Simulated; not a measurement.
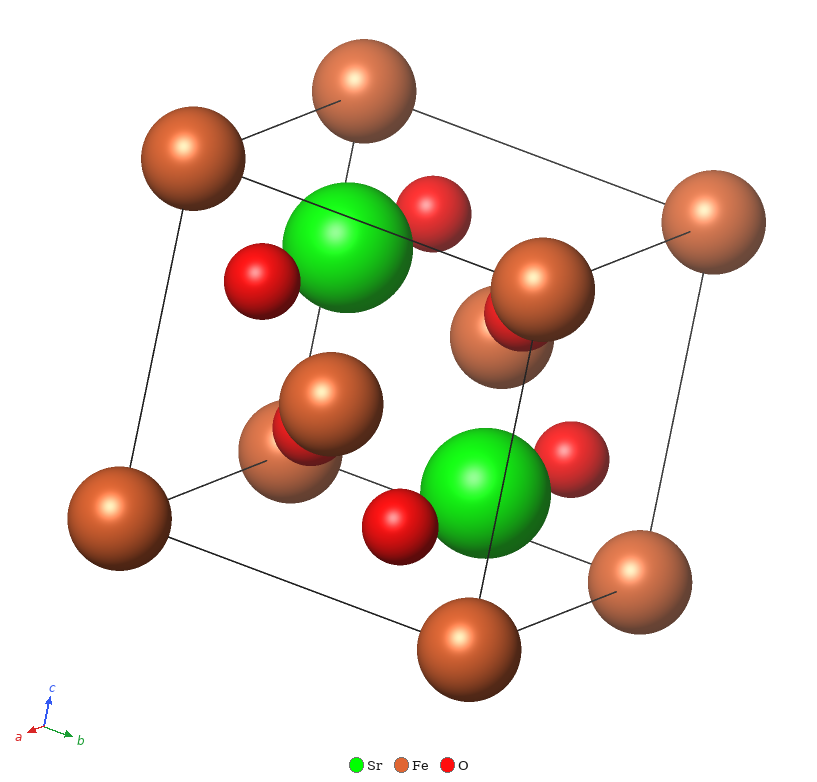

The crystal in a spheres-only representation, seen slightly off an axis. The frame is the cell (the run's own, in a reduced setting); atoms at its boundary are shown with their periodic copies.

```xyz
8
Lattice="4.0356 0.0000 3.5136 0.0000 -4.0356 -3.5136 0.0000 4.0356 -3.5136" Properties=species:S:1:pos:R:3 pbc="T T T"
Sr    2.0178   -2.0178   -1.7568
Sr    2.0178    2.0178   -1.7568
Fe    0.0000    0.0000    0.0000
Fe    0.0000    0.0000   -3.5136
O     2.0178    0.0000    0.0000
O     2.0178    0.0000   -3.5136
O     0.0000   -2.0178   -3.5136
O     0.0000    2.0178   -3.5136
```

All computed values are from DFT, PAW plane waves, r2SCAN+U. Settings: plane waves to 500 eV, k-points about 0.28 Å⁻¹ apart, Fermi-Dirac smearing of 0.016 eV, U_eff = 2.54 eV on Fe d, collinear spins. The state is antiferromagnetic.

Question: State the Bader charges by element.

Answer: Sr +1.58 e; Fe +1.25 e; O -1.42 e.

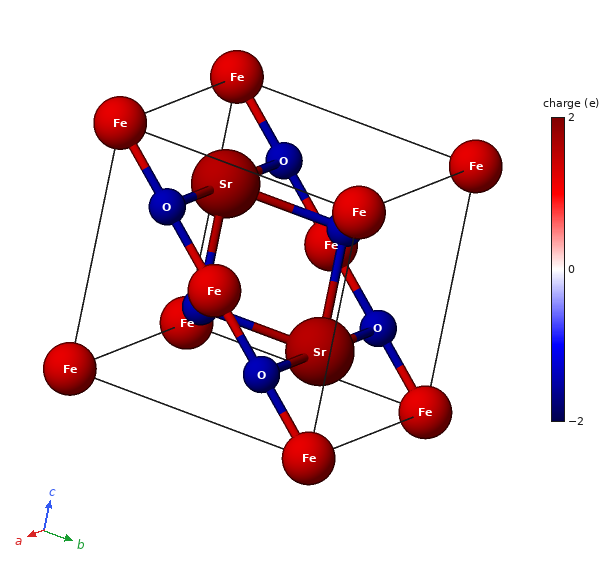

The atoms coloured by those charges.

The model is a structure as deposited in the Crystallography Open Database, scaled to 103.4 % of the listed volume; its atoms and cell weren't optimised. A calculation with the program used it as input.

The run behind this (8 atoms in its input) took 4 min (wall time) on one thread (processor not recorded). The program was a development build.
